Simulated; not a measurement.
## Nudged elastic band, with input and output: Pd27H (part 3 of 3)

Pd27H (defect cell, 28 atoms in the cell); DFT LDA, scalar-relativistic, plane waves, PAW, no spin polarisation; cutoff 420 eV, 4×4×4 k-mesh, Gaussian smearing of 0.1 eV. The structure derives from a Materials Project entry. It belongs to a series of runs on one base structure; here: climbing-image band for the jump of H by 2.71 A.

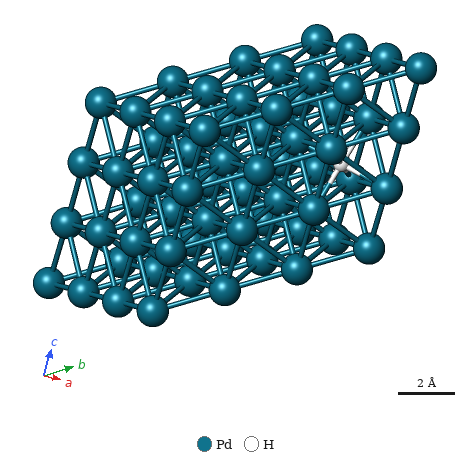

Fig. 1: The input geometry (ball-and-stick view of the cell of the calculation, seen slightly off an axis).

**Output, continued**
```
--- NEB band (7 images, 4 band iterations, 154 SCF iterations) ---
  forward barrier  = 0.693586 eV
  backward barrier = 0.693586 eV
  lagrangian_above_aufbau_ev (what the smearing adds, to first order; not taken off the barriers): saddle image -0.191269 eV, end points -0.202311 and -0.202311 eV
  climbing image's point = of an order that was not read
  energies are F+E_penalty+E_count in eV, relative to image 0
  image     s (Å)  Δ vs image 0  max|band force component| (eV/Å)
      0    0.0000      0.000000                                 —
      1    0.4584      0.104661                          5.251e-3
      2    0.9169      0.448902                          2.468e-2
  *   3    1.3754      0.693586                          3.948e-2
      4    1.8306      0.452342                          2.504e-2
      5    2.2858      0.108253                          8.629e-3
      6    2.7411      0.000000                                 —
  climbing-image geometry (image 3):
  cell:  # Å, volume = 381.9200 Å³
    - [-5.7585630097, 5.7585630097, 0.0]
    - [-5.7585630097, 0.0, 5.7585630097]
    - [0.0, 5.7585630097, 5.7585630097]
  atoms:
    - { symbol: Pd, position: [-0.0018075470365930422, -0.0017753936021611754, 0.0017748423912247533] }
    - { symbol: Pd, position: [0.32845440992661684, -0.00015850570349201982, 0.003919242355085726] }
    - { symbol: Pd, position: [-0.00019367489046304143, 0.32848947291234154, 0.0039194115178643185] }
    - { symbol: Pd, position: [-0.002806450426725282, -0.0027747365908762367, 0.3375877254413833] }
    - { symbol: Pd, position: [0.6651466712842776, 0.001590620544849923, 0.00035510168077512033] }
    - { symbol: Pd, position: [0.33335068163198944, 0.3333826986990548, -0.0002060098309781544] }
    - { symbol: Pd, position: [0.3320948324691799, 0.0002544950190991324, 0.3338078060299091] }
    - { symbol: Pd, position: [0.0015590409739441036, 0.6651780900355507, 0.000353386829389124] }
    - { symbol: Pd, position: [0.00022182700320222404, 0.33212728220431664, 0.3338079823095076] }
    - { symbol: Pd, position: [-0.0028051840536686967, -0.0027736757492519137, 0.6679585080558573] }
    - { symbol: Pd, position: [0.6664765513490192, 0.33462301506874503, -0.0005677480253709621] }
    - { symbol: Pd, position: [0.6651472746839271, 0.0015902213153176914, 0.3328797165692936] }
    - { symbol: Pd, position: [0.33459051698476877, 0.6665091505661283, -0.000567761941298317] }
    - { symbol: Pd, position: [0.3333505151207573, 0.33338324401481967, 0.333426824519937] }
    - { symbol: Pd, position: [0.32845794516821486, -0.00015825177030187598, 0.6677486725920536] }
    - { symbol: Pd, position: [0.001558136779891528, 0.6651792248493582, 0.3328813364150352] }
    - { symbol: Pd, position: [-0.00019374561300489201, 0.32849296196450994, 0.6677487964855209] }
    - { symbol: Pd, position: [0.6694775641798092, 0.6695090376365376, -0.004291174281595589] }
    - { symbol: Pd, position: [0.6668986205889034, 0.3382809776290133, 0.32930343145263485] }
    - { symbol: Pd, position: [0.6433485961927987, 0.023462476145520716, 0.6665799575348683] }
    - { symbol: Pd, position: [0.3382455102615873, 0.6669341368719005, 0.3293034079540762] }
    - { symbol: Pd, position: [0.33334412131410573, 0.3333830410944644, 0.6666060654325558] }
    - { symbol: Pd, position: [0.02343506443956811, 0.643375022027516, 0.6665799530774884] }
    - { symbol: Pd, position: [0.6685109750887938, 0.668543397550211, 0.3314557304113904] }
    - { symbol: Pd, position: [0.6668985217601453, 0.33828472107461216, 0.66548084849082] }
    - { symbol: Pd, position: [0.33824904136163914, 0.6669338964443584, 0.665480968995542] }
    - { symbol: Pd, position: [0.6694786240767268, 0.6695104700684749, 0.6652676041409216] }
    - { symbol: H, position: [0.831994052130587, 0.8321620304293823, 0.6678662527961076] }
```

**The last band as extended XYZ (Å, eV, eV/Å)**
```
28
Lattice="-5.7586 5.7586 0.0000 -5.7586 0.0000 5.7586 0.0000 5.7586 5.7586" Properties=species:S:1:pos:R:3:forces:R:3 image=0 energy=-184820.00880
Pd   -0.0038   -0.0036   -0.0036    0.0004   0.0000   0.0002
Pd   -1.9192    1.9195   -0.0001   -0.0001   0.0000   0.0001
Pd   -1.9193   -0.0001    1.9195   -0.0001   0.0000   0.0000
Pd   -0.0239    1.9195    1.9195   -0.0003   0.0004   0.0000
Pd   -3.8392    3.8393   -0.0003    0.0004  -0.0002   0.0000
Pd   -3.8393    1.9196    1.9195    0.0005  -0.0002   0.0000
Pd   -1.9192    3.8392    1.9195   -0.0002  -0.0003   0.0000
Pd   -3.8392   -0.0003    3.8393    0.0002   0.0000  -0.0001
Pd   -1.9192    1.9195    3.8392   -0.0001   0.0000  -0.0001
Pd   -0.0038    3.8427    3.8426    0.0005  -0.0002  -0.0001
Pd   -5.7590    3.8395    1.9195    0.0007  -0.0005   0.0000
Pd   -3.8393    5.7337    1.9195    0.0005   0.0006   0.0000
Pd   -5.7590    1.9196    3.8395    0.0007  -0.0001  -0.0003
Pd   -3.8392    3.8393    3.8394    0.0003  -0.0002   0.0000
Pd   -1.9160    5.7549    3.8427    0.0004   0.0000   0.0000
Pd   -3.8393    1.9196    5.7339    0.0006  -0.0002   0.0006
Pd   -1.9160    3.8428    5.7549    0.0003  -0.0003   0.0003
Pd   -7.6746    3.8428    3.8428    0.0003  -0.0003  -0.0002
Pd   -5.7624    5.7550    3.8427    0.0004   0.0000  -0.0001
Pd   -3.8393    7.6782    3.8638    0.0006  -0.0002  -0.0006
Pd   -5.7623    3.8427    5.7550    0.0005  -0.0002   0.0001
Pd   -3.8392    5.7583    5.7583    0.0002   0.0000   0.0001
Pd   -3.8393    3.8636    7.6781    0.0004  -0.0006   0.0000
Pd   -7.6746    5.7549    5.7549    0.0004   0.0000   0.0000
Pd   -5.7590    7.6781    5.7581    0.0007  -0.0001   0.0003
Pd   -5.7589    5.7581    7.6781    0.0007   0.0002   0.0000
Pd   -7.6528    7.6781    7.6781    0.0005   0.0004   0.0000
H    -9.5855    7.6754    7.6783   -0.0094   0.0021  -0.0001
28
Lattice="-5.7586 5.7586 0.0000 -5.7586 0.0000 5.7586 0.0000 5.7586 5.7586" Properties=species:S:1:pos:R:3:forces:R:3 image=1 energy=-184819.90413
Pd    0.0070   -0.0047   -0.0046   -0.0101   0.0132   0.0132
Pd   -1.9027    1.9146    0.0072   -0.0146   0.0160   0.0007
Pd   -1.9028    0.0071    1.9147   -0.0145   0.0008   0.0160
Pd    0.0006    1.9197    1.9198   -0.0276   0.0056   0.0058
Pd   -3.8392    3.8400    0.0081    0.0001   0.0167   0.0072
Pd   -3.8392    1.9120    1.9121    0.0000   0.0139   0.0139
Pd   -1.9169    3.8337    1.9177   -0.0017   0.0161   0.0115
Pd   -3.8392    0.0079    3.8400    0.0001   0.0073   0.0169
Pd   -1.9169    1.9176    3.8338   -0.0017   0.0115   0.0162
Pd    0.0045    3.8401    3.8402   -0.0185   0.0206   0.0206
Pd   -5.7613    3.8339    1.9177    0.0020   0.0165   0.0115
Pd   -3.8391    5.7407    1.9223   -0.0001   0.0099   0.0080
Pd   -5.7613    1.9176    3.8340    0.0020   0.0115   0.0165
Pd   -3.8391    3.8325    3.8326    0.0001   0.0145   0.0145
Pd   -1.9118    5.7477    3.8411   -0.0129   0.0227   0.0122
Pd   -3.8391    1.9222    5.7407   -0.0001   0.0079   0.0100
Pd   -1.9118    3.8409    5.7478   -0.0129   0.0123   0.0226
Pd   -7.6829    3.8400    3.8401    0.0190   0.0208   0.0208
Pd   -5.7665    5.7476    3.8410    0.0134   0.0229   0.0120
Pd   -3.8395    7.6571    3.9190   -0.0007   0.0719  -0.0544
Pd   -5.7665    3.8408    5.7477    0.0134   0.0121   0.0229
Pd   -3.8392    5.7529    5.7530    0.0001   0.0153   0.0152
Pd   -3.8395    3.9187    7.6571   -0.0006  -0.0566   0.0731
Pd   -7.6852    5.7537    5.7538    0.0104   0.0130   0.0130
Pd   -5.7755    7.6731    5.7657    0.0152   0.0160   0.0002
Pd   -5.7755    5.7655    7.6732    0.0151   0.0003   0.0160
Pd   -7.6776    7.6780    7.6781    0.0261   0.0057   0.0060
H    -9.5878    7.9976    7.9986   -0.0010  -0.3383  -0.3421
28
Lattice="-5.7586 5.7586 0.0000 -5.7586 0.0000 5.7586 0.0000 5.7586 5.7586" Properties=species:S:1:pos:R:3:forces:R:3 image=2 energy=-184819.55989
Pd    0.0170   -0.0042   -0.0040   -0.0050   0.0145   0.0145
Pd   -1.8895    1.9118    0.0171    0.0028   0.0178   0.0116
Pd   -1.8895    0.0169    1.9120    0.0029   0.0117   0.0177
Pd    0.0261    1.9249    1.9251   -0.0088   0.0158   0.0161
Pd   -3.8394    3.8368    0.0118   -0.0001   0.0304   0.0225
Pd   -3.8394    1.9109    1.9111   -0.0001   0.0070   0.0070
Pd   -1.9143    3.8312    1.9191    0.0002   0.0155   0.0136
Pd   -3.8394    0.0117    3.8368   -0.0001   0.0225   0.0305
Pd   -1.9143    1.9190    3.8313    0.0002   0.0136   0.0155
Pd    0.0216    3.8335    3.8336   -0.0174   0.0274   0.0274
Pd   -5.7642    3.8313    1.9191    0.0002   0.0161   0.0136
Pd   -3.8393    5.7448    1.9265   -0.0008   0.0192   0.0232
Pd   -5.7642    1.9190    3.8314    0.0002   0.0135   0.0161
Pd   -3.8393    3.8320    3.8322    0.0000   0.0081   0.0081
Pd   -1.9009    5.7396    3.8413   -0.0203   0.0284   0.0154
Pd   -3.8393    1.9263    5.7450   -0.0008   0.0231   0.0192
Pd   -1.9009    3.8412    5.7397   -0.0203   0.0155   0.0282
Pd   -7.7004    3.8335    3.8336    0.0176   0.0278   0.0278
Pd   -5.7779    5.7395    3.8412    0.0202   0.0285   0.0150
Pd   -3.8401    7.6019    3.9777   -0.0112   0.1193   0.0397
Pd   -5.7780    3.8411    5.7396    0.0202   0.0150   0.0283
Pd   -3.8394    5.7500    5.7502    0.0003   0.0040   0.0037
Pd   -3.8401    3.9774    7.6019   -0.0111   0.0327   0.1238
Pd   -7.6957    5.7543    5.7544    0.0049   0.0141   0.0141
Pd   -5.7894    7.6704    5.7757   -0.0028   0.0179   0.0113
Pd   -5.7894    5.7755    7.6706   -0.0029   0.0114   0.0178
Pd   -7.7039    7.6832    7.6833    0.0058   0.0158   0.0161
H    -9.5823    8.3138    8.3147    0.0261  -0.5866  -0.5979
28
Lattice="-5.7586 5.7586 0.0000 -5.7586 0.0000 5.7586 0.0000 5.7586 5.7586" Properties=species:S:1:pos:R:3:forces:R:3 image=3 energy=-184819.31521
Pd    0.0206   -0.0002    0.0000    0.0021  -0.0001   0.0000
Pd   -1.8905    1.9140    0.0217   -0.0002   0.0003  -0.0018
Pd   -1.8905    0.0215    1.9142   -0.0001  -0.0017   0.0002
Pd    0.0321    1.9279    1.9280    0.0034   0.0005   0.0006
Pd   -3.8394    3.8323    0.0112   -0.0003  -0.0009  -0.0006
Pd   -3.8394    1.9184    1.9186   -0.0001  -0.0004  -0.0004
Pd   -1.9139    3.8346    1.9237    0.0010  -0.0002   0.0002
Pd   -3.8394    0.0110    3.8325   -0.0003  -0.0006  -0.0007
Pd   -1.9139    1.9235    3.8348    0.0011   0.0002  -0.0002
Pd    0.0321    3.8303    3.8305    0.0036  -0.0004  -0.0004
Pd   -5.7649    3.8347    1.9237   -0.0006   0.0001   0.0000
Pd   -3.8394    5.7472    1.9261   -0.0003   0.0002   0.0006
Pd   -5.7649    1.9235    3.8349   -0.0006  -0.0001   0.0001
Pd   -3.8394    3.8397    3.8399   -0.0001   0.0004   0.0004
Pd   -1.8905    5.7367    3.8444    0.0001   0.0016  -0.0002
Pd   -3.8394    1.9259    5.7474   -0.0003   0.0005   0.0001
Pd   -1.8905    3.8442    5.7369    0.0002  -0.0002   0.0015
Pd   -7.7106    3.8305    3.8307   -0.0037   0.0003   0.0004
Pd   -5.7884    5.7367    3.8443    0.0000   0.0017  -0.0004
Pd   -3.8399    7.5433    3.9737   -0.0200  -0.0235   0.0244
Pd   -5.7884    3.8441    5.7369   -0.0001  -0.0004   0.0016
Pd   -3.8394    5.7583    5.7585    0.0010   0.0007   0.0003
Pd   -3.8399    3.9735    7.5435   -0.0199   0.0148  -0.0139
Pd   -7.6995    5.7584    5.7586   -0.0022  -0.0001   0.0000
Pd   -5.7884    7.6726    5.7802    0.0003   0.0004  -0.0019
Pd   -5.7884    5.7800    7.6728    0.0002  -0.0018   0.0004
Pd   -7.7107    7.6862    7.6864   -0.0035  -0.0002  -0.0001
H    -9.5831    8.6370    8.6380    0.0395   0.0088  -0.0100
28
Lattice="-5.7586 5.7586 0.0000 -5.7586 0.0000 5.7586 0.0000 5.7586 5.7586" Properties=species:S:1:pos:R:3:forces:R:3 image=4 energy=-184819.55645
Pd    0.0170    0.0038    0.0040   -0.0047  -0.0139  -0.0139
Pd   -1.9007    1.9170    0.0189   -0.0194  -0.0153  -0.0274
Pd   -1.9007    0.0187    1.9173   -0.0194  -0.0272  -0.0154
Pd    0.0218    1.9248    1.9250   -0.0160  -0.0264  -0.0265
Pd   -3.8394    3.8319    0.0135   -0.0005  -0.0226  -0.0171
Pd   -3.8394    1.9261    1.9263    0.0001  -0.0078  -0.0078
Pd   -1.9144    3.8391    1.9272    0.0003  -0.0132  -0.0154
Pd   -3.8394    0.0133    3.8321   -0.0005  -0.0170  -0.0224
Pd   -1.9144    1.9270    3.8394    0.0003  -0.0153  -0.0132
Pd    0.0261    3.8333    3.8335   -0.0095  -0.0164  -0.0161
Pd   -5.7643    3.8391    1.9271    0.0003  -0.0132  -0.0159
Pd   -3.8394    5.7465    1.9217    0.0001  -0.0211  -0.0287
Pd   -5.7643    1.9269    3.8394    0.0003  -0.0159  -0.0132
Pd   -3.8394    3.8472    3.8474    0.0000  -0.0068  -0.0068
Pd   -1.8894    5.7411    3.8466    0.0019  -0.0108  -0.0174
Pd   -3.8394    1.9216    5.7468    0.0001  -0.0288  -0.0212
Pd   -1.8895    3.8463    5.7414    0.0021  -0.0173  -0.0109
Pd   -7.7040    3.8336    3.8338    0.0068  -0.0164  -0.0161
Pd   -5.7894    5.7412    3.8466   -0.0014  -0.0103  -0.0174
Pd   -3.8397    7.5395    3.9163   -0.0102  -0.0495  -0.1233
Pd   -5.7894    3.8463    5.7415   -0.0015  -0.0173  -0.0105
Pd   -3.8394    5.7667    5.7670    0.0005  -0.0040  -0.0045
Pd   -3.8397    3.9163    7.5399   -0.0101  -0.1297  -0.0393
Pd   -7.6958    5.7624    5.7626    0.0050  -0.0135  -0.0135
Pd   -5.7781    7.6757    5.7775    0.0199  -0.0150  -0.0277
Pd   -5.7782    5.7773    7.6759    0.0198  -0.0276  -0.0150
Pd   -7.7006    7.6833    7.6836    0.0168  -0.0269  -0.0269
H    -9.5864    8.9581    8.9593    0.0190   0.5992   0.5833
28
Lattice="-5.7586 5.7586 0.0000 -5.7586 0.0000 5.7586 0.0000 5.7586 5.7586" Properties=species:S:1:pos:R:3:forces:R:3 image=5 energy=-184819.90054
Pd    0.0071    0.0045    0.0047   -0.0102  -0.0129  -0.0129
Pd   -1.9117    1.9174    0.0110   -0.0130  -0.0124  -0.0227
Pd   -1.9117    0.0108    1.9177   -0.0130  -0.0226  -0.0124
Pd    0.0047    1.9184    1.9186   -0.0181  -0.0204  -0.0204
Pd   -3.8392    3.8361    0.0178   -0.0001  -0.0085  -0.0097
Pd   -3.8392    1.9259    1.9261    0.0002  -0.0145  -0.0145
Pd   -1.9169    3.8407    1.9249   -0.0014  -0.0114  -0.0162
Pd   -3.8392    0.0177    3.8364   -0.0001  -0.0099  -0.0082
Pd   -1.9169    1.9247    3.8410   -0.0015  -0.0162  -0.0115
Pd    0.0008    3.8387    3.8389   -0.0288  -0.0067  -0.0062
Pd   -5.7615    3.8407    1.9248    0.0020  -0.0114  -0.0165
Pd   -3.8392    5.7502    1.9186    0.0002  -0.0069  -0.0164
Pd   -5.7615    1.9246    3.8410    0.0020  -0.0165  -0.0114
Pd   -3.8393    3.8464    3.8466    0.0001  -0.0139  -0.0139
Pd   -1.9025    5.7510    3.8441   -0.0151  -0.0003  -0.0161
Pd   -3.8392    1.9185    5.7506    0.0002  -0.0165  -0.0071
Pd   -1.9025    3.8438    5.7513   -0.0149  -0.0160  -0.0004
Pd   -7.6784    3.8389    3.8391    0.0258  -0.0071  -0.0065
Pd   -5.7759    5.7512    3.8441    0.0159   0.0001  -0.0160
Pd   -3.8392    7.5970    3.8609   -0.0015   0.0503  -0.0749
Pd   -5.7758    3.8438    5.7515    0.0157  -0.0159   0.0000
Pd   -3.8392    5.7640    5.7644    0.0003  -0.0154  -0.0157
Pd   -3.8392    3.8608    7.5976   -0.0014  -0.0775   0.0552
Pd   -7.6855    5.7631    5.7633    0.0108  -0.0127  -0.0127
Pd   -5.7667    7.6760    5.7696    0.0137  -0.0122  -0.0230
Pd   -5.7667    5.7694    7.6763    0.0137  -0.0229  -0.0123
Pd   -7.6832    7.6769    7.6772    0.0189  -0.0206  -0.0206
H    -9.5942    9.2718    9.2737   -0.0003   0.3512   0.3433
28
Lattice="-5.7586 5.7586 0.0000 -5.7586 0.0000 5.7586 0.0000 5.7586 5.7586" Properties=species:S:1:pos:R:3:forces:R:3 image=6 energy=-184820.00880
Pd   -0.0036    0.0038    0.0036    0.0000  -0.0004  -0.0002
Pd   -1.9158    1.9160    0.0037   -0.0003  -0.0003  -0.0003
Pd   -1.9159    0.0038    1.9159   -0.0002  -0.0005   0.0001
Pd   -0.0037    1.9160    1.9158    0.0000  -0.0004   0.0000
Pd   -3.8390    3.8393    0.0247   -0.0002  -0.0006  -0.0006
Pd   -3.8390    1.9192    1.9194    0.0000   0.0001   0.0001
Pd   -1.9192    3.8392    1.9192   -0.0002  -0.0003   0.0000
Pd   -3.8390    0.0239    3.8390    0.0004   0.0003   0.0000
Pd   -1.9194    1.9192    3.8390   -0.0003   0.0002   0.0000
Pd   -0.0249    3.8393    3.8390    0.0006  -0.0005   0.0000
Pd   -5.7588    3.8392    1.9193    0.0000  -0.0002   0.0001
Pd   -3.8390    5.7590    1.9191   -0.0001  -0.0007   0.0003
Pd   -5.7587    1.9193    3.8390    0.0000   0.0001   0.0000
Pd   -3.8390    3.8393    3.8390   -0.0002  -0.0005   0.0000
Pd   -1.9190    5.7590    3.8390   -0.0005  -0.0007   0.0000
Pd   -3.8390    1.9192    5.7587    0.0000   0.0001  -0.0001
Pd   -1.9192    3.8392    5.7589   -0.0002  -0.0004   0.0000
Pd   -7.6536    3.8393    3.8390   -0.0006  -0.0004   0.0000
Pd   -5.7590    5.7589    3.8390    0.0002  -0.0007   0.0000
Pd   -3.8390    7.6528    3.8390    0.0004  -0.0005   0.0000
Pd   -5.7588    3.8392    5.7588    0.0000  -0.0002  -0.0001
Pd   -3.8390    5.7590    5.7590   -0.0001  -0.0007  -0.0003
Pd   -3.8390    3.8393    7.6534   -0.0002  -0.0006   0.0006
Pd   -7.6744    5.7623    5.7622   -0.0002  -0.0005  -0.0001
Pd   -5.7622    7.6746    5.7623    0.0000  -0.0004   0.0000
Pd   -5.7622    5.7624    7.6744    0.0000  -0.0004   0.0001
Pd   -7.6744    7.6746    7.6744   -0.0003  -0.0003   0.0002
H    -9.6003    9.5855    9.5974    0.0021   0.0094   0.0001
```

**Key numbers**

| quantity | value |
| --- | --- |
| outcome | converged |
| highest image above the start | 0.694 eV |
| highest image above the end | 0.694 eV |
| electrons treated | 487 |
| wall time | 23 min (CPU time 2.7 h) |
| peak memory | 14 GiB |

**Notes**

Whether the highest image is a saddle point, and of what order, was not checked.

Hardware used: 8 threads of Intel Xeon at 2.7 GHz. The host was shared, and the program was a development build.
